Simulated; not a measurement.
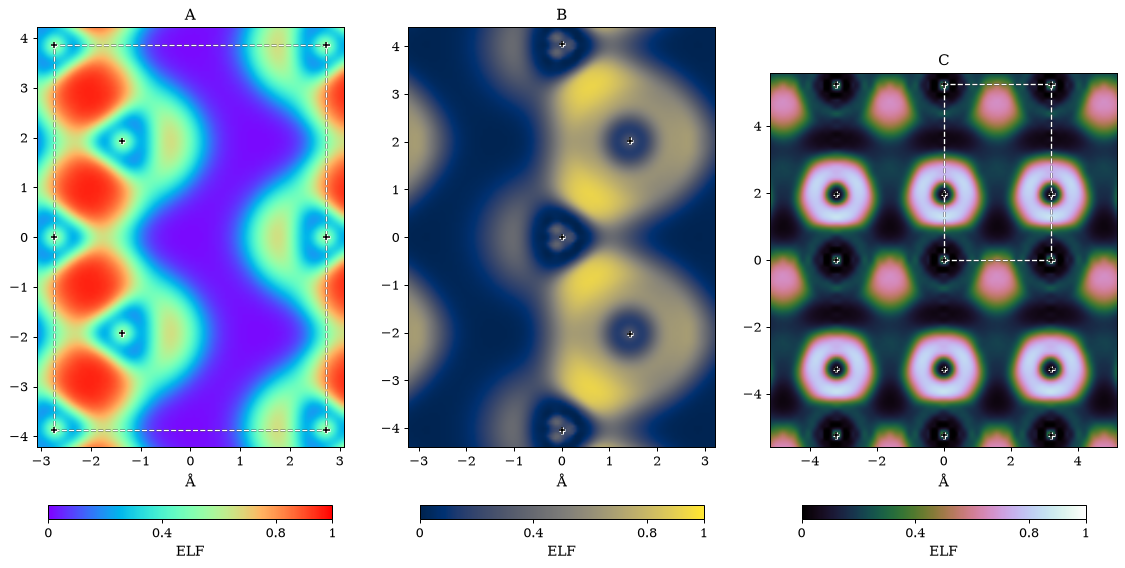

The electron localisation function of 3 systems, each on a plane through atoms (crosses mark nuclei in the plane).

These are results of DFT PBE, scalar-relativistic, plane waves, PAW, not measurements.

System 1: Si, the (101) plane of the conventional cell. Space group Fd-3m; a cell that goes back to a database of computed crystals (as listed there, or changed since), not necessarily the ambient phase.

System 2: AlAs, the (101) plane of the conventional cell. Space group F-43m.

System 3: GaN, the (100) plane of the conventional cell. Space group P6₃mc; a cell that goes back to a database of computed crystals (as listed there, or changed since), not necessarily the ambient phase.

> Match each panel to its system.

Panel A is system 1, Si: the plane holds Si. Si–Si (2.37 Å): the ELF peaks at about 0.95 between the atoms; a covalent bond. Panel B is system 2, AlAs: the plane holds Al and As. Al–As (2.48 Å): the ELF peaks at about 0.90 between the atoms; a covalent bond. Panel C is system 3, GaN: the plane holds Ga and N. Ga–N (1.98 Å): the ELF peaks at about 0.85 in the valence shell of N, 0.7 Å from its nucleus, and is about 0.45 at the midpoint.

Timing: 3 timed runs behind this (PBE cell relaxation; inputs of 2 to 4 atoms) took 2.1 to 63 s of wall time each, on 1 to 4 threads of Arm Neoverse N1 or Arm Neoverse V1. Launch command of the longest: `dft run input.yaml --threads 1 --pin off --max-ram 2560MiB --backend cpu --events-out ev --progress --plain --runs-dir out`. The hosts were shared with other jobs. The program was a development build.
